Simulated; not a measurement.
# Single-point calculation, with input and output: WS2

WS2 (P1, 6 atoms in the cell), computed with DFT, PBEsol, plane waves, PAW, spin-polarised.

The structure derives from a Materials Project entry. Some settings of this run were made unusual or wrong on purpose.

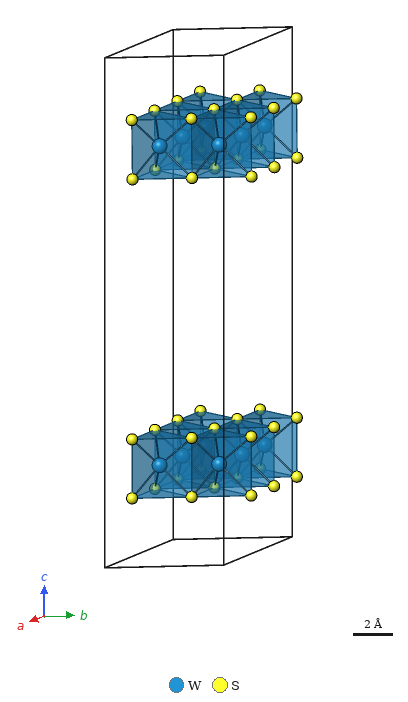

**Figure 1.** The structure as given in the input (polyhedral view of the 3 × 2 repeat of the cell, with the vacuum cut short, seen slightly off an axis; polyhedra are completed across the faces of the cell).

### The input
```yaml
crystal:
  lattice:
    - [3.1457762248, 0.0, 0.0]
    - [-1.5728881124, 2.7243221253, 0.0]
    - [0.0, 0.0, 33.9068421692]
  atoms:
    - { symbol: W, position: [0.3333333333, 0.6666666667, 0.5] }
    - { symbol: W, position: [0.3333333333, 0.6666666667, 0.0] }
    - { symbol: S, position: [0.6843944863, 0.346310998, 0.4537880746] }
    - { symbol: S, position: [0.6666666667, 0.3333333333, 0.9537880746] }
    - { symbol: S, position: [0.6666666667, 0.3333333333, 0.0462119254] }
    - { symbol: S, position: [0.648938847, 0.3203556686, 0.5462119254] }
basis:
  ecutwfc: 420
kpoints:
  mp_grid: { grid: [12, 12, 1] }
hamiltonian:
  xc: pbesol
scf:
  occupations: { method: gaussian, width: 0.05 }
  max_iter: 80
output:
  forces: true
  eigenvalues: true
  stress: true
magnetization:
  spin_polarized: true
  initial_magnetization: 15
```

Machine: 2 threads of Arm Neoverse V1, 24 GiB of memory available, shared host.

Command:
```bash
dft run input.yaml --threads 2 --pin off --max-ram 5120MiB --backend cpu --events-out ev --progress --plain --runs-dir out
```

### What the program printed
```
Warning: where an SCF of this run starts from atoms to list the orders of its open shells, S (sites 2, 3, 4, 5, from 0) starts with 2.00 μB on its 3p shell, in the place of the 2.50 μB that the deck gives it: its open shells can hold no more by Hund's first rule. To start from spheres of the given moment, type scf.initial_density.shell_occupations: []
Engine: dft, aarch64-unknown-linux-gnu
Pseudopotentials: kind: paw
Pseudopotential: W, paw, valence charge 14, recommended cutoff 420 eV (normal), W.paw
Pseudopotential: S, paw, valence charge 6, recommended cutoff 420 eV (normal), S.paw
Functional definition: PBEsol
  exchange = pbesol_x
  correlation = pbesol_c
Crystal: 6 atoms, lattice volume = 290.585 Å³
Basis set: ecut = 420 eV, 5633 PW (Γ), exchange–correlation on 48×48×480 points (8 copies of the dense FFT grid, shifted against one another)
Bands: 41, of which v1, the nominal top of the filled ones, is band 26 counted from 1 (25 counted from 0)
Symmetry: 1 space group operations
Space group: P1 (ITA 1), of the structure as read, at distance tolerance 6.6e-5 Å
Magnetic group: BNS 1.1 (UNI 1), of the structure as read, at distance tolerance 6.6e-5 Å
k-points: 74 of 144 (time reversal used)
Non-local potential: W, projectors of the file, l = 0: 3, l = 1: 2, l = 2: 2, l = 3: 1
Non-local potential: S, projectors of the file, l = 0: 2, l = 1: 2, l = 2: 2
PAW form: soft (Blöchl's): semilocal exchange-correlation on the pseudo side does not see the compensation charge
PAW frozen core: W, regenerated for the run's functional, and the local potential with it (the file was generated under x = pbe(κ = 0.804, μ = 0.2195149727645171), c = pbe(β = 0.06672455060314922))
PAW frozen core: S, regenerated for the run's functional, and the local potential with it (the file was generated under x = pbe(κ = 0.804, μ = 0.2195149727645171), c = pbe(β = 0.06672455060314922))
PAW one-centre angular grid: W, 590 points (default); XC on 64 Gauss nodes
PAW one-centre angular grid: S, 110 points (default); XC on 64 Gauss nodes
Initial density: superposition of atomic densities (neutral atoms: chi_scale 0, normalization atom)
Starting moments: Σ|m| = 15 μB on 6 of 6 sites
Initial wavefunctions: pseudopotential atomic-orbital guess
Functional: x = pbesol(κ = 0.804, μ = 0.12345679012345678), c = pbesol(β = 0.046)
SCF iter   1: F=—  HF=-24022.758436 eV  |F-HF|=—  |Δ(HF+E_count)|=         —  Δρ=2.44e-2 (↑2.44e-2 ↓1.37e-2)  dr2=3.94e0  dr2_m=8.07e-1  M=15.000 μB ∫|m|=15.004 μB  β_m=0.30  ethr=3.10e-3  ⟨swp⟩=14.2  Hψ=39784  notcnv=0  defer=10
Mixer restart at iter 1: flushing history
preconditioner: auto → LDOS  [metal: Δε(μ)=0.001 eV  Ē_g=10.342 eV  σ=0.050 eV  W_gap=0.01  n_scr=22 (ndim 8)  ℏωp=13.0 eV  f_vac=0.599  D(μ)=7.05/eV (n_scr^D=22)]
spin=Collinear: LDOS preconditioning applied to the charge; magnetization (m = ρ↑ − ρ↓) channel mixes plain (no charge-response kernel on spin).
SCF iter   2: F=—  HF=-24058.164071 eV  |F-HF|=—  |Δ(HF+E_count)|=         —  Δρ=5.37e-2 (↑5.37e-2 ↓5.11e-2)  dr2=1.87e0  dr2_m=6.91e0  M=0.000 μB ∫|m|=0.355 μB  β_m=0.30  ethr=3.10e-3  ⟨swp⟩=2.9  Hψ=10167  notcnv=0  defer=566
Mixer restart at iter 2: flushing history
preconditioner: auto → Resta (q_TF=auto, 2.048 Å⁻¹)  ε∞=2.5  [insulator: Δε(μ)=1.066 eV  Ē_g=10.850 eV  σ=0.050 eV  W_gap=1.00  n_scr=22 (ndim 8)  ℏωp=13.1 eV  f_vac=0.598  D(μ)=0.00/eV (n_scr^D=0)  ε∞_Penn≈2.5  vacuum switching on, ρ_ref=8.5e-3 e/Å³]
spin=Collinear: Resta preconditioning applied to the charge; magnetization (m = ρ↑ − ρ↓) channel mixes plain (no charge-response kernel on spin).
SCF iter   3: F=—  HF=-24057.926025 eV  |F-HF|=—  |Δ(HF+E_count)|=   2.38e-1  Δρ=3.75e-2 (↑3.75e-2 ↓3.58e-2)  dr2=7.94e-1  dr2_m=3.38e0  M=0.000 μB ∫|m|=0.262 μB  β_m=0.64  ethr=3.10e-3  ⟨swp⟩=2.7  Hψ=8806  notcnv=0  defer=566
SCF iter   4: F=—  HF=-24058.088362 eV  |F-HF|=—  |Δ(HF+E_count)|=   1.62e-1  Δρ=2.07e-3 (↑2.02e-3 ↓2.07e-3)  dr2=4.28e-2  dr2_m=4.28e-3  M=0.000 μB ∫|m|=0.040 μB  β_m=0.63  ethr=1.53e-3  ⟨swp⟩=3.6  Hψ=12984  notcnv=0  defer=608
SCF iter   5: F=—  HF=-24058.082165 eV  |F-HF|=—  |Δ(HF+E_count)|=   6.20e-3  Δρ=7.37e-4 (↑7.37e-4 ↓5.78e-4)  dr2=2.02e-3  dr2_m=6.56e-4  M=0.000 μB ∫|m|=0.022 μB  β_m=0.69  ethr=8.23e-5  ⟨swp⟩=2.9  Hψ=12898  notcnv=0  defer=908
SCF iter   6: F=—  HF=-24058.083420 eV  |F-HF|=—  |Δ(HF+E_count)|=   1.25e-3  Δρ=2.00e-4 (↑2.00e-4 ↓1.54e-4)  dr2=2.05e-4  dr2_m=4.29e-5  M=0.000 μB ∫|m|=0.007 μB  β_m=0.84  ethr=3.88e-6  ⟨swp⟩=2.1  Hψ=9434  notcnv=0  defer=908
SCF iter   7: F=—  HF=-24058.083573 eV  |F-HF|=—  |Δ(HF+E_count)|=   1.53e-4  Δρ=4.71e-5 (↑4.63e-5 ↓4.71e-5)  dr2=2.83e-5  dr2_m=1.84e-6  M=0.000 μB ∫|m|=0.001 μB  β_m=0.88  ethr=3.94e-7  ⟨swp⟩=2.2  Hψ=9640  notcnv=0  defer=908
SCF iter   8: F=—  HF=-24058.083583 eV  |F-HF|=—  |Δ(HF+E_count)|=   9.80e-6  Δρ=9.13e-6 (↑9.08e-6 ↓9.13e-6)  dr2=7.55e-6  dr2_m=9.62e-9  M=0.000 μB ∫|m|=0.000 μB  β_m=0.77  ethr=5.43e-8  ⟨swp⟩=2.6  Hψ=10109  notcnv=0  defer=908
SCF iter   9: F=—  HF=-24058.083583 eV  |F-HF|=—  |Δ(HF+E_count)|=   4.97e-8  Δρ=4.57e-6 (↑4.57e-6 ↓4.25e-6)  dr2=1.02e-6  dr2_m=8.33e-9  M=0.000 μB ∫|m|=0.000 μB  β_m=0.75  ethr=1.45e-8  ⟨swp⟩=2.0  Hψ=7115  notcnv=0  defer=908
SCF iter  10: F=—  HF=-24058.083583 eV  |F-HF|=—  |Δ(HF+E_count)|=   1.59e-7  Δρ=1.65e-6 (↑1.65e-6 ↓1.56e-6)  dr2=9.60e-8  dr2_m=9.25e-10  M=0.000 μB ∫|m|=0.000 μB  β_m=0.74  ethr=1.97e-9  ⟨swp⟩=2.1  Hψ=7541  notcnv=0  defer=908
SCF iter  11: F=—  HF=-24058.083583 eV  |F-HF|=—  |Δ(HF+E_count)|=   1.31e-8  Δρ=7.12e-7 (↑5.86e-7 ↓7.12e-7)  dr2=1.78e-8  dr2_m=2.09e-10  M=0.000 μB ∫|m|=0.000 μB  β_m=0.68  ethr=1.85e-10  ⟨swp⟩=2.1  Hψ=8277  notcnv=0  defer=908
SCF iter  12: F=-24058.083583 eV  HF=-24058.083583 eV  |F-HF|=5.09e-10  |Δ(HF+E_count)|=   1.47e-9  Δρ=1.96e-7 (↑1.96e-7 ↓1.65e-7)  dr2=7.93e-10  dr2_m=1.65e-11  M=0.000 μB ∫|m|=0.000 μB  ethr=3.43e-11  ⟨swp⟩=13.8  Hψ=32470  notcnv=0
SCF 1 converged in 12 iterations: F = -24058.083583 eV  dr2 = 7.93e-10
  greatest PAW one-centre occupation: 1.000 electrons in one spin orbital (limit 2), on the W atom at site 1 (counted from 0), in its partial waves of l = 0
```

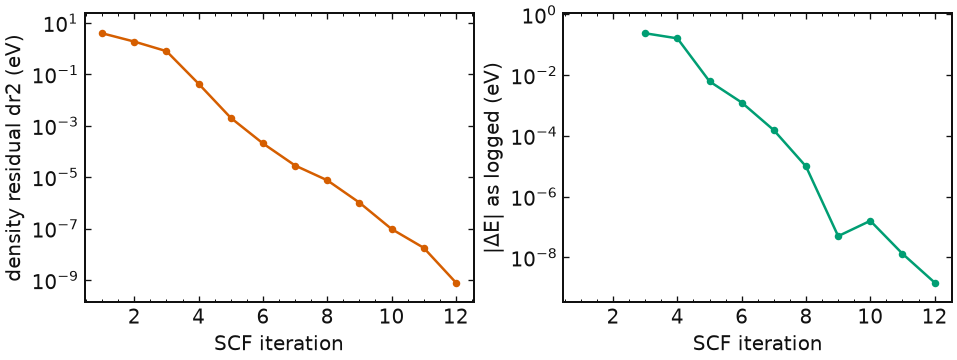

**Figure 2.** Convergence of the self-consistent field: density residual dr2 and size of the energy change against the SCF iteration. The residual falls at every step.

```
WARN: the starting moments were not kept: the SCF closed with an absolute magnetisation of 7.5e-6 μB, where they sum to 15 μB in size (6 sites). That is at most 0.1 of that sum. Measured as dr2_m measures the in/out step, that magnetisation stands 2.8e-12 eV from none, at or under the dr2_threshold of 1.0e-7 eV: it is no larger than a step whose dr2_m would equal this threshold. The system may hold no moment; this SCF shows only that its start led to no more than that. To try another start: raise the starting moments (crystal.atoms[].spin, magnetization.per_species, magnetization.initial_magnetization, or on a non-collinear deck that types none of these the spinor_matrix: blocks that start its atoms; where the total moment is fixed, keep their sum and leave initial_magnetization as it is; typed ones take the place of any that the run laid by itself, positive ones on a crystal's lanthanoids without a Hubbard term where scf.initial_density.shell_occupations: [] is typed) or, if the notice of its spin-set hold's release reads "site moments contracting" or "site moments show no strong build", lengthen the hold (scf.mixing.spin_hold: { on: { confirm: 4 } }). Each may lead to a state that holds a moment. A second SCF, from the converged charge density, with the starting moments and any scf.initial_density.shell_occupations laid on it anew, would have followed, and was not run: the deck does not ask for one (magnetization.retry_lost_moments is false, the default). To let it run, set magnetization.retry_lost_moments: true and run the deck again, where that key's refused combinations let it; where memory then withholds it, that run's warning says so.
SCF converged after 12 iterations
Magnetization: 0.0000 μB (26.0000 up, 26.0000 down)
Absolute magnetization: 0.0000 μB (∫|ρ↑−ρ↓|, with the PAW one-centre terms)
Spin contamination: 0.0000 ħ² per cell (⟨S²⟩ above its minimum at these occupations)
Per-site moments (μB) at R_I (Å): [(-1.2680527851080811e-6, 0.9744853238879174), (-1.2676372850580004e-6, 0.9894681680637102), (5.903202608940341e-7, 0.9744853238879174), (5.47628801931346e-7, 0.9894681680637104), (5.88843436170772e-7, 0.9894681680637102), (5.738748096973974e-7, 0.9785807057557949)]
Free energy (F): -24058.083583 eV
Harris-Foulkes:  -24058.083583 eV  (|F-HF|=5.09e-10)
Internal energy: -24058.083583 eV  (E = F + TS)
E sigma→0 (E₀):  -24058.083583 eV
Fermi energy:    1.355333 eV
--- Per-component energies (eV) ---
  E_band       = -927.963415
  E_kinetic    = 1333.969803
  E_local      = -25287.261637  (includes V_loc(G=0)·N_el)
  E_nonlocal   = 120.615055
  E_hartree    = 12004.657049
  E_xc         = -917.291866
  E_vxc        = -829.745941  (∫ρ·V_xc dr)
  E_paw        = -19209.076440  (= ΣΔE_a)
  E_vpaw       = -274.852331  (= ΣTr[D̂ρ^β])
  E_aug_tail   = -0.000129  (compensation charges beyond the density's cutoff)
  E_ewald      = 7895.613201
  E_core_change = 0.691382  (= ΣΔE_core)
  E_smearing   = -0.000000  (= −TS)
  E_closure    = -0.000000  (closes the sum)
  Σ components = -24058.083583   (vs F -24058.083583, Δ=0.00e0)
--- Forces (eV/Å), atoms counted from 1 ---
  atom   1  W      0.04257083     0.00000071     0.00178307
  atom   2  W      0.00000003     0.00000001     0.00000563
  atom   3  S     -0.38443097    -0.36314568    -0.03217033
  atom   4  S     -0.00000002    -0.00000003     0.00201134
  atom   5  S     -0.00000003    -0.00000001    -0.00201093
  atom   6  S      0.34185985     0.36314468     0.03038714
  max |Σ_I F_I| component: 5.93e-6 eV/Å
--- Stress (GPa, compression-positive) ---
        0.012671       0.001350       0.627463
        0.001350       0.012646       0.627463
        0.627463       0.627463       0.050572
  P = ⅓ Tr σ = 0.0253 GPa (0.253 kbar)
--- Band table (eV; the first three rows and the last of 148) ---
  k-point 0 ↑: bands = ["-73.4574", "-73.4569", "-37.7729", "-37.7720", "-37.5750", "-37.5743", "-37.5742", "-37.5742", "-14.5104", "-14.5096", "-12.8100", "-12.8092", "-6.1108", "-6.1104", "-2.4936", "-2.4726", "-2.4691", "-2.4691", "-1.7956", "-1.7717", "-1.1940", "-1.1850", "-1.1834", "-1.1834", "0.2597", "0.2682", "3.3110", "3.3221", "3.3756", "3.3756", "3.5530", "3.5530", "3.5983", "3.6060", "5.4851", "5.5519", "5.7331", "5.9608", "6.0371", "6.2211", "7.1508"]
  k-point 1 ↑: bands = ["-73.4561", "-73.4556", "-37.7681", "-37.7672", "-37.6009", "-37.6005", "-37.5807", "-37.5803", "-14.3894", "-14.3885", "-12.7657", "-12.7649", "-5.9675", "-5.9672", "-2.7883", "-2.7770", "-2.3878", "-2.3495", "-2.1893", "-2.1469", "-1.3776", "-1.3728", "-1.0025", "-0.9986", "0.2108", "0.2186", "3.1567", "3.2400", "3.2645", "3.2768", "3.4423", "3.4599", "3.5994", "3.6375", "5.7585", "5.8736", "5.8874", "6.1006", "6.4516", "6.6040", "7.2992"]
  k-point 2 ↑: bands = ["-73.4524", "-73.4519", "-37.7551", "-37.7542", "-37.6721", "-37.6716", "-37.5973", "-37.5968", "-14.0443", "-14.0433", "-12.6397", "-12.6389", "-5.5834", "-5.5831", "-3.4898", "-3.4845", "-2.8593", "-2.8529", "-2.0279", "-2.0198", "-1.8123", "-1.8032", "-1.0055", "-1.0010", "-0.0355", "-0.0273", "2.7700", "2.7806", "3.1103", "3.2043", "3.2690", "3.3612", "4.1090", "4.1093", "6.2249", "6.2862", "6.3908", "6.5034", "7.3309", "7.6709", "7.6862"]
  k-point 73 ↓: bands = ["-73.4373", "-73.4368", "-37.9549", "-37.9547", "-37.7013", "-37.7004", "-37.6647", "-37.6639", "-12.2428", "-12.2425", "-12.0200", "-12.0180", "-6.2519", "-6.2506", "-4.8951", "-4.8951", "-4.1259", "-4.1168", "-3.0517", "-3.0464", "-1.7882", "-1.7815", "-0.7932", "-0.7869", "-0.5676", "-0.5601", "3.3836", "3.3898", "3.8021", "3.8108", "4.4524", "4.4531", "5.1837", "5.2432", "5.5371", "5.5820", "7.9481", "7.9585", "8.2960", "8.3141", "9.5717"]
```

### What the run reported

| quantity | value |
| --- | --- |
| outcome | converged |
| space group (tolerance 0.01 Å) | P1 (1) |
| electrons treated | 52 |
| free energy | −24058.0836 eV |
| Fermi energy | 1.355 eV |
| gap on the k-point mesh | 1.93 eV |
| net moment of the cell | 0.00 μB |
| integrated absolute moment | 0.00 μB |
| pressure | 0.03 GPa |
| largest force (length of the vector) | 0.530 eV/Å |
| wall time | 2.1 min (CPU time 4.1 min) |
| peak memory | 1.3 GiB |

A setting was made wrong on purpose: a spin that needn't suit the system (`magnetization`). It hardly changed the energy here: the run converged to that of the sound run within 1 meV per atom. The program warns: starting moments were lost or changed.
